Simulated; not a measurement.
# SiNi2 (P6_3/mmc): reference runs

How does SiNi2 come out in PBE? The cell is run as given and disturbed.

All numbers are computed with an electronic-structure code; they aren't measurements. Logs are shortened: lines on timing, memory, paths and dates and some standing lists are left out, and cuts for length are marked.

### 1 The structure

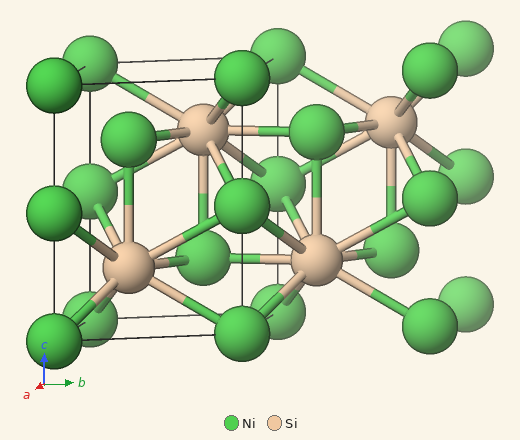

The structure, seen slightly off an axis (nickel green, silicon light orange).

### 2 Single point, PBE, collinear spin, ferromagnetic start

Input file input.yaml:

```yaml
crystal:
  lattice:
    - [3.836, 0.0, 0.0]
    - [-1.918, 3.3220734489, 0.0]
    - [0.0, 0.0, 4.948]
  atoms:
    - { symbol: Ni, position: [0.6666666667, 0.3333333333, 0.75], spin: 1.0 }
    - { symbol: Ni, position: [0.3333333333, 0.6666666667, 0.25], spin: 1.0 }
    - { symbol: Ni, position: [0.0, 0.0, 0.5], spin: 1.0 }
    - { symbol: Ni, position: [0.0, 0.0, 0.0], spin: 1.0 }
    - { symbol: Si, position: [0.6666666667, 0.3333333333, 0.25] }
    - { symbol: Si, position: [0.3333333333, 0.6666666667, 0.75] }
hamiltonian:
  xc: pbe
  pseudopotentials: { kind: paw }
magnetization:
  spin_polarized: true
kpoints:
  mp_grid: { grid: [8, 8, 6] }
scf:
  occupations: { method: fermi_dirac, width: 0.05 }
output:
  forces: true
  stress: true
  eigenvalues: true
```

Potentials or basis: built-in PAW.

Command:

```
$ dft run input.yaml --threads 2 --pin off --max-ram 5120MiB --backend cpu --events-out ev --progress --plain --runs-dir out
```

Standard output:

```text
Warning: RAYON_NUM_THREADS=2 ignored (pool sized by the plan → 2); use --threads N
Engine: dft, aarch64-unknown-linux-gnu
Pseudopotentials: kind: paw
Pseudopotential: Ni, paw, valence charge 18, recommended cutoff 420 eV (normal), Ni.paw
Pseudopotential: Si, paw, valence charge 4, recommended cutoff 420 eV (normal), Si.paw
Functional definition: PBE
  parameter kappa = 0.804
  parameter beta = 0.06672455060314922
  exchange = pbe_x(kappa = kappa, mu = beta*pi^2/3)
  correlation = pbe_c(beta = beta)
Crystal: 6 atoms, lattice volume = 63.055 Å³
Basis set: ecut = 420 eV, 1229 PW (Γ), exchange–correlation on 54×54×72 points (8 copies of the dense FFT grid, shifted against one another)
Bands: 51, of which v1, the nominal top of the filled ones, is band 40 counted from 1 (39 counted from 0)
Symmetry: 24 space group operations
Space group: P63/mmc (ITA 194), of the structure as read, at distance tolerance 4.0e-5 Å
Magnetic group: BNS 194.263 (UNI 1493), of the structure as read, at distance tolerance 4.0e-5 Å
k-points: 40 of 384
Non-local potential: Ni, projectors of the file, l = 0: 3, l = 1: 2, l = 2: 3, l = 3: 1
Non-local potential: Si, projectors of the file, l = 0: 2, l = 1: 2, l = 2: 2
PAW form: soft (Blöchl's): semilocal exchange-correlation on the pseudo side does not see the compensation charge
PAW one-centre angular grid: Ni, 590 points (default); XC on 64 Gauss nodes
PAW one-centre angular grid: Si, 110 points (default); XC on 64 Gauss nodes
Initial density: superposition of atomic densities (chi_scale 0.1, normalization cell)
Starting moments: Σ|m| = 4 μB on 4 of 6 sites
Initial wavefunctions: pseudopotential atomic-orbital guess
Functional: x = pbe(κ = 0.804, μ = 0.2195149727645171), c = pbe(β = 0.06672455060314922)
SCF iter   1: F=—  HF=-24627.563801 eV  |F-HF|=—  |Δ(HF+E_count)|=         —  Δρ=1.23e-1 (↑1.23e-1 ↓5.67e-2)  dr2=2.52e0  dr2_m=4.37e0  M=0.830 μB ∫|m|=1.053 μB  β_m=0.30  ethr=3.10e-3  ⟨swp⟩=6.5  Hψ=14723  notcnv=0  defer=6
Mixer restart at iter 1: flushing history
preconditioner: auto → Kerker (q_TF=auto, 2.839 Å⁻¹)  [metal: Δε(μ)=0.014 eV  Ē_g=8.259 eV  σ=0.050 eV  W_gap=0.07  n_scr=22 (ndim 8)  ℏωp=32.4 eV  f_vac=0.000  D(μ)=3.72/eV (n_scr^D=34)]
spin=Collinear: Kerker preconditioning applied to the charge; magnetization (m = ρ↑ − ρ↓) channel mixes plain (no charge-response kernel on spin).
SCF iter   2: F=—  HF=-24627.421773 eV  |F-HF|=—  |Δ(HF+E_count)|=   1.42e-1  Δρ=8.55e-2 (↑5.46e-2 ↓8.55e-2)  dr2=7.80e-1  dr2_m=2.71e0  M=0.647 μB ∫|m|=0.791 μB  β_m=0.49  ethr=3.10e-3  ⟨swp⟩=2.2  Hψ=6553  notcnv=0  defer=269
SCF iter   3: F=—  HF=-24631.008557 eV  |F-HF|=—  |Δ(HF+E_count)|=    3.59e0  Δρ=5.90e-2 (↑3.19e-2 ↓5.90e-2)  dr2=7.02e-1  dr2_m=1.14e0  M=0.424 μB ∫|m|=0.517 μB  β_m=0.74  ethr=9.75e-4  ⟨swp⟩=2.8  Hψ=6600  notcnv=0  defer=269
SCF iter   4: F=—  HF=-24633.658552 eV  |F-HF|=—  |Δ(HF+E_count)|=    2.65e0  Δρ=2.90e-2 (↑2.61e-2 ↓2.90e-2)  dr2=1.39e0  dr2_m=1.16e-2  M=0.039 μB ∫|m|=0.067 μB  β_m=0.71  ethr=8.77e-4  ⟨swp⟩=3.0  Hψ=7641  notcnv=0  defer=279
SCF iter   5: F=—  HF=-24633.470085 eV  |F-HF|=—  |Δ(HF+E_count)|=   1.88e-1  Δρ=2.02e-2 (↑1.70e-2 ↓2.02e-2)  dr2=6.03e-1  dr2_m=2.32e-3  M=0.016 μB ∫|m|=0.032 μB  β_m=0.55  ethr=8.77e-4  ⟨swp⟩=3.0  Hψ=7576  notcnv=0  defer=289
SCF iter   6: F=—  HF=-24633.360957 eV  |F-HF|=—  |Δ(HF+E_count)|=   1.09e-1  Δρ=5.61e-3 (↑5.61e-3 ↓4.57e-3)  dr2=2.50e-2  dr2_m=3.71e-4  M=0.011 μB ∫|m|=0.019 μB  β_m=0.77  ethr=7.54e-4  ⟨swp⟩=2.3  Hψ=6206  notcnv=0  defer=286
SCF iter   7: F=—  HF=-24633.382418 eV  |F-HF|=—  |Δ(HF+E_count)|=   2.15e-2  Δρ=1.62e-3 (↑1.43e-3 ↓1.62e-3)  dr2=3.31e-3  dr2_m=9.86e-5  M=0.001 μB ∫|m|=0.005 μB  β_m=0.84  ethr=3.12e-5  ⟨swp⟩=2.0  Hψ=6558  notcnv=0  defer=290
SCF iter   8: F=—  HF=-24633.383721 eV  |F-HF|=—  |Δ(HF+E_count)|=   1.30e-3  Δρ=2.32e-4 (↑1.98e-4 ↓2.32e-4)  dr2=5.99e-5  dr2_m=7.50e-6  M=0.001 μB ∫|m|=0.002 μB  β_m=0.92  ethr=4.14e-6  ⟨swp⟩=2.0  Hψ=5475  notcnv=0  defer=290
SCF iter   9: F=—  HF=-24633.383815 eV  |F-HF|=—  |Δ(HF+E_count)|=   9.42e-5  Δρ=2.54e-4 (↑2.16e-4 ↓2.54e-4)  dr2=1.03e-4  dr2_m=3.57e-7  M=0.000 μB ∫|m|=0.001 μB  β_m=0.92  ethr=7.48e-8  ⟨swp⟩=2.1  Hψ=6606  notcnv=0  defer=290
SCF iter  10: F=—  HF=-24633.383806 eV  |F-HF|=—  |Δ(HF+E_count)|=   8.57e-6  Δρ=2.85e-5 (↑2.85e-5 ↓2.23e-5)  dr2=8.38e-7  dr2_m=7.30e-9  M=0.000 μB ∫|m|=0.000 μB  β_m=0.96  ethr=7.48e-8  ⟨swp⟩=2.0  Hψ=5452  notcnv=0  defer=290
SCF iter  11: F=—  HF=-24633.383807 eV  |F-HF|=—  |Δ(HF+E_count)|=   6.17e-7  Δρ=2.82e-5 (↑2.82e-5 ↓2.31e-5)  dr2=1.13e-6  dr2_m=4.64e-9  M=0.000 μB ∫|m|=0.000 μB  β_m=0.98  ethr=1.05e-9  ⟨swp⟩=2.0  Hψ=5396  notcnv=0  defer=290
SCF iter  12: F=—  HF=-24633.383807 eV  |F-HF|=—  |Δ(HF+E_count)|=   4.47e-8  Δρ=9.71e-6 (↑9.71e-6 ↓7.74e-6)  dr2=1.38e-7  dr2_m=6.56e-10  M=0.000 μB ∫|m|=0.000 μB  β_m=0.85  ethr=1.05e-9  ⟨swp⟩=2.0  Hψ=5228  notcnv=0  defer=290
SCF iter  13: F=-24633.383807 eV  HF=-24633.383807 eV  |F-HF|=1.21e-8  |Δ(HF+E_count)|=   3.12e-8  Δρ=3.10e-6 (↑2.90e-6 ↓3.10e-6)  dr2=1.42e-8  dr2_m=1.20e-11  M=0.000 μB ∫|m|=0.000 μB  ethr=1.25e-10  ⟨swp⟩=8.4  Hψ=17105  notcnv=0
SCF 1 converged in 13 iterations: F = -24633.383807 eV  dr2 = 1.42e-8
WARN: the starting moments were not kept: the SCF closed with an absolute magnetisation of 6.4e-6 μB, where they sum to 4 μB in size (4 sites). That is at most 0.1 of that sum. Measured as dr2_m measures the in/out step, that magnetisation stands 1.8e-11 eV from none, at or under the dr2_threshold of 1.0e-7 eV: it is no larger than a step whose dr2_m would equal this threshold. The system may hold no moment; this SCF shows only that its start led to no more than that. To try another start: raise the starting moments (crystal.atoms[].spin, magnetization.per_species, magnetization.initial_magnetization, or on a non-collinear deck that types none of these the spinor_matrix: blocks that start its atoms; where the total moment is fixed, keep their sum and leave initial_magnetization as it is; typed ones take the place of any that the run laid by itself, positive ones on a crystal's lanthanoids without a Hubbard term where scf.initial_density.shell_occupations: [] is typed) or, if the notice of its spin-set hold's release reads "site moments contracting" or "site moments show no strong build", lengthen the hold (scf.mixing.spin_hold: { on: { confirm: 4 } }). Each may lead to a state that holds a moment. A second SCF, from the converged charge density, with the starting moments and any scf.initial_density.shell_occupations laid on it anew, would have followed, and was not run: the deck does not ask for one (magnetization.retry_lost_moments is false, the default). To let it run, set magnetization.retry_lost_moments: true and run the deck again, where that key's refused combinations let it; where memory then withholds it, that run's warning says so.
SCF converged after 13 iterations
Magnetization: 0.0000 μB (40.0000 up, 40.0000 down)
Absolute magnetization: 0.0000 μB (∫|ρ↑−ρ↓|, with the PAW one-centre terms)
Spin contamination: 0.0000 ħ² per cell (⟨S²⟩ above its minimum at these occupations)
Per-site moments (μB) at R_I (Å): [(1.1210387903590336e-6, 0.9135701984498522), (1.1210387907292283e-6, 0.9135701984498522), (1.2334197336587958e-6, 1.0205250000000001), (1.2334197333277573e-6, 1.0205250000000001), (-1.214007812347511e-7, 0.9135701984498522), (-1.2140078099655087e-7, 0.9135701984498522)]
Free energy (F): -24633.383807 eV
Harris-Foulkes:  -24633.383807 eV  (|F-HF|=1.21e-8)
Internal energy: -24633.350959 eV  (E = F + TS)
E sigma→0 (E₀):  -24633.367383 eV
Entropy (-TS):   -0.032848 eV (-5.475 meV/atom)
Fermi energy:    18.026353 eV
--- Per-component energies (eV) ---
  E_band       = -1086.184646
  E_kinetic    = 1233.817672
  E_local      = -15710.684111  (includes V_loc(G=0)·N_el)
  E_nonlocal   = 2597.671619
  E_hartree    = 6727.954526
  E_xc         = -458.285219
  E_vxc        = -542.810073  (∫ρ·V_xc dr)
  E_paw        = -7551.930653  (= ΣΔE_a)
  E_vpaw       = -2120.071622  (= ΣTr[D̂ρ^β])
  E_aug_tail   = 0.002040  (compensation charges beyond the density's cutoff)
  E_ewald      = -11471.896832
  E_smearing   = -0.032848  (= −TS)
  E_closure    = -0.000000  (closes the sum)
  Σ components = -24633.383807   (vs F -24633.383807, Δ=0.00e0)
--- Forces (eV/Å), atoms counted from 1 ---
  atom   1  Ni    -0.00000000    -0.00000000     0.00000000
  atom   2  Ni     0.00000000     0.00000000     0.00000000
  atom   3  Ni    -0.00000000     0.00000000     0.00000000
  atom   4  Ni    -0.00000000     0.00000000    -0.00000000
  atom   5  Si     0.00000000    -0.00000000     0.00000000
  atom   6  Si     0.00000000     0.00000000     0.00000000
  max |Σ_I F_I| component: 1.25e-16 eV/Å
--- Stress (GPa, compression-positive) ---
       13.029842       0.000000       0.000000
        0.000000      13.029842       0.000000
        0.000000       0.000000       8.014207
  P = ⅓ Tr σ = 11.3580 GPa (113.580 kbar)
--- Band table (eV; the first three rows and the last of 80) ---
  k-point 0 ↑: bands = ["-85.5937", "-85.5926", "-85.3416", "-85.3299", "-46.0740", "-46.0740", "-46.0695", "-46.0695", "-45.9095", "-45.9063", "-45.8331", "-45.7373", "-45.7373", "-45.7316", "-45.7316", "-45.7041", "5.0919", "9.5543", "11.2752", "12.7193", "12.7193", "13.9014", "13.9014", "13.9929", "14.0927", "14.0927", "14.6678", "14.6678", "15.9279", "15.9279", "16.1163", "16.5657", "16.5657", "16.6070", "16.6070", "16.7138", "17.3838", "17.3838", "18.1129", "20.8636", "20.8636", "20.9204", "21.0088", "21.0088", "21.3566", "22.3456", "22.3456", "23.8825", "26.4146", "26.4146", "27.3905"]
  k-point 1 ↑: bands = ["-85.5936", "-85.5927", "-85.3408", "-85.3307", "-46.0737", "-46.0737", "-46.0698", "-46.0698", "-45.9095", "-45.9066", "-45.8243", "-45.7369", "-45.7369", "-45.7320", "-45.7320", "-45.7127", "5.2602", "8.7918", "11.9372", "12.7565", "12.7565", "13.6432", "13.6432", "14.0131", "14.3089", "14.3089", "14.6578", "14.6578", "16.0363", "16.0363", "16.0657", "16.5621", "16.5621", "16.6060", "16.6060", "16.7594", "17.2955", "17.2955", "18.3800", "20.9305", "21.0436", "21.0436", "21.0508", "21.0508", "21.0956", "22.1635", "22.1635", "24.1488", "25.1070", "25.1070", "27.6145"]
  k-point 2 ↑: bands = ["-85.5934", "-85.5929", "-85.3387", "-85.3328", "-46.0729", "-46.0729", "-46.0706", "-46.0706", "-45.9093", "-45.9075", "-45.8004", "-45.7361", "-45.7359", "-45.7359", "-45.7331", "-45.7331", "5.7574", "7.6116", "12.8534", "12.8698", "12.8698", "13.3262", "13.3262", "13.9476", "14.5053", "14.5053", "14.6382", "14.6382", "16.0343", "16.3111", "16.3111", "16.5577", "16.5577", "16.5859", "16.6075", "16.6075", "17.0521", "17.0521", "19.3642", "20.6668", "21.1081", "21.1842", "21.1842", "21.5653", "21.5653", "21.7993", "21.7993", "23.6533", "23.6533", "24.0333", "25.9710"]
  k-point 39 ↓: bands = ["-85.5928", "-85.5928", "-85.3361", "-85.3361", "-46.0747", "-46.0747", "-46.0726", "-46.0726", "-45.9124", "-45.9124", "-45.7664", "-45.7664", "-45.7379", "-45.7379", "-45.7268", "-45.7268", "8.9632", "8.9632", "10.9940", "10.9940", "12.2604", "12.2604", "13.9537", "13.9537", "14.7244", "14.7244", "15.0389", "15.0389", "15.4113", "15.4113", "15.6583", "15.6583", "16.2895", "16.2895", "16.5166", "16.5166", "16.6208", "16.6208", "16.9783", "16.9783", "17.8998", "17.8998", "23.2391", "23.2391", "24.1996", "24.1996", "25.3043", "25.3043", "26.7501", "26.7501", "27.6442"]
```

Wall time 12 s (2 threads of Arm Neoverse V2, shared host); peak memory 0.5 GiB.

What came out:

- Free energy: -24633.3838 eV
- Pressure: 11.4 GPa
- Band gap on the k mesh: none (metal or under the smearing width)
- Net moment: 0.00 μB per cell
- Absolute moment: 0.00 μB per cell

Caveat: the starting moments weren't kept.

### 3 Single point, PBE, collinear spin, ferromagnetic start (atoms moved at random, drawn with an rms of 0.05 Å)

Input file input.yaml:

```yaml
crystal:
  lattice:
    - [3.836, 0.0, 0.0]
    - [-1.918, 3.3220734489, 0.0]
    - [0.0, 0.0, 4.948]
  atoms:
    - { symbol: Ni, position: [0.667168, 0.323203, 0.740989], spin: 1.0 }
    - { symbol: Ni, position: [0.317897, 0.6588, 0.24888], spin: 1.0 }
    - { symbol: Ni, position: [-0.001052, -0.010132, 0.505171], spin: 1.0 }
    - { symbol: Ni, position: [-0.002596, -0.001845, -0.001448], spin: 1.0 }
    - { symbol: Si, position: [0.673852, 0.323182, 0.25008] }
    - { symbol: Si, position: [0.334369, 0.6691, 0.758325] }
hamiltonian:
  xc: pbe
  pseudopotentials: { kind: paw }
magnetization:
  spin_polarized: true
kpoints:
  mp_grid: { grid: [8, 8, 6] }
scf:
  occupations: { method: fermi_dirac, width: 0.05 }
output:
  forces: true
  stress: true
  eigenvalues: true
```

Potentials or basis: built-in PAW.

Command:

```
$ dft run input.yaml --threads 2 --pin off --max-ram 5120MiB --backend cpu --events-out ev --progress --plain --runs-dir out
```

Standard output:

```text
Warning: RAYON_NUM_THREADS=2 ignored (pool sized by the plan → 2); use --threads N
Engine: dft, aarch64-unknown-linux-gnu
Pseudopotentials: kind: paw
[... 87 lines left out ...]
  k-point 1 ↑: bands = ["-85.5998", "-85.5930", "-85.3627", "-85.3123", "-46.1213", "-46.0917", "-46.0499", "-46.0385", "-45.9143", "-45.9114", "-45.8318", "-45.7781", "-45.7473", "-45.7275", "-45.7078", "-45.6928", "5.2573", "8.7891", "11.9282", "12.7416", "12.7700", "13.6295", "13.6473", "14.0096", "14.2740", "14.3383", "14.6380", "14.6763", "15.9972", "16.0392", "16.0550", "16.5049", "16.5628", "16.6190", "16.6439", "16.7572", "17.2506", "17.3257", "18.3764", "20.8004", "20.9185", "20.9713", "21.0934", "21.1686", "21.2321", "22.0323", "22.3518", "24.1303", "25.0302", "25.2250", "27.5861"]
  k-point 2 ↑: bands = ["-85.5998", "-85.5931", "-85.3624", "-85.3126", "-46.1213", "-46.0917", "-46.0493", "-46.0390", "-45.9142", "-45.9121", "-45.8114", "-45.7772", "-45.7472", "-45.7361", "-45.7200", "-45.6930", "5.7538", "7.6106", "12.8150", "12.8638", "12.8944", "13.3202", "13.3305", "13.9449", "14.4738", "14.5215", "14.6249", "14.6553", "16.0156", "16.2768", "16.3044", "16.4986", "16.5517", "16.5878", "16.6370", "16.6469", "17.0155", "17.0794", "19.3577", "20.6518", "21.0297", "21.1102", "21.2928", "21.4503", "21.5879", "21.8073", "21.9558", "23.5184", "23.7836", "24.0609", "25.9665"]
  k-point 195 ↓: bands = ["-85.5994", "-85.5927", "-85.3625", "-85.3131", "-46.1226", "-46.0933", "-46.0508", "-46.0407", "-45.9190", "-45.9176", "-45.7946", "-45.7703", "-45.7496", "-45.7458", "-45.7193", "-45.6919", "8.6111", "8.6770", "10.5408", "10.6345", "13.4634", "13.5141", "13.8636", "13.9569", "14.6131", "14.7236", "14.8547", "14.9600", "15.4599", "15.4949", "15.5440", "15.6148", "16.2275", "16.2459", "16.3055", "16.3567", "16.6385", "16.6962", "17.0834", "17.1488", "18.9800", "19.0258", "20.9904", "21.1101", "23.6220", "23.7310", "24.3807", "24.4067", "28.4335", "28.5212", "29.5276"]
```

Wall time 1.9 min (2 threads of Arm Neoverse V2, shared host); peak memory 1 GiB.

Results:

```
Free energy            : -24633.3009 eV
Pressure               : 12.0 GPa
Largest force          : 1.182 eV/Å
Band gap on the k mesh : none (metal or under the smearing width)
Net moment             : 0.00 μB per cell
Absolute moment        : 0.00 μB per cell
```

Forces in eV/Å, atoms in the order of the input:
```
Ni  -0.268  0.525  0.232
Ni   1.173  0.054  0.133
Ni  -0.094  0.050 -0.464
Ni   0.030 -0.099  0.213
Si  -1.105  0.019 -0.017
Si   0.264 -0.549 -0.097
```

Levels at points of the mesh, in eV from the Fermi level:
Spin up:
| k point | band 38 | band 39 | band 40 | band 41 | band 42 | band 43 |
| --- | --- | --- | --- | --- | --- | --- |
| (0.00, 0.00, 0.00) | -0.61 | 0.08 | 2.65 | 2.85 | 2.90 | 2.99 |
| (0.00, 0.00, -0.50) | -1.24 | 2.16 | 2.30 | 3.18 | 3.33 | 3.51 |
| (0.00, -0.50, 0.00) | -1.24 | -1.05 | -0.71 | -0.60 | 1.19 | 1.85 |
| (0.00, -0.50, -0.50) | -1.27 | -1.01 | -0.94 | 0.94 | 1.01 | 3.01 |
| (-0.50, 0.00, 0.00) | -1.25 | -0.98 | -0.69 | -0.62 | 1.15 | 1.82 |
| (-0.50, 0.00, -0.50) | -1.26 | -1.01 | -0.95 | 0.97 | 0.99 | 3.00 |
| (-0.50, -0.50, 0.00) | -1.29 | -1.11 | -0.75 | -0.57 | 1.29 | 2.00 |
| (-0.50, -0.50, -0.50) | -1.33 | -0.94 | -0.88 | 0.95 | 1.00 | 2.96 |
Spin down:
```
              k point  band 38  band 39  band 40  band 41  band 42  band 43
   (0.00, 0.00, 0.00)    -0.61     0.08     2.65     2.85     2.90     2.99
  (0.00, 0.00, -0.50)    -1.24     2.16     2.30     3.18     3.33     3.51
  (0.00, -0.50, 0.00)    -1.24    -1.05    -0.71    -0.60     1.19     1.85
 (0.00, -0.50, -0.50)    -1.27    -1.01    -0.94     0.94     1.01     3.01
  (-0.50, 0.00, 0.00)    -1.25    -0.98    -0.69    -0.62     1.15     1.82
 (-0.50, 0.00, -0.50)    -1.26    -1.01    -0.95     0.97     0.99     3.00
 (-0.50, -0.50, 0.00)    -1.29    -1.11    -0.75    -0.57     1.29     2.00
(-0.50, -0.50, -0.50)    -1.33    -0.94    -0.88     0.95     1.00     2.96
```

Caveat: the starting moments weren't kept.
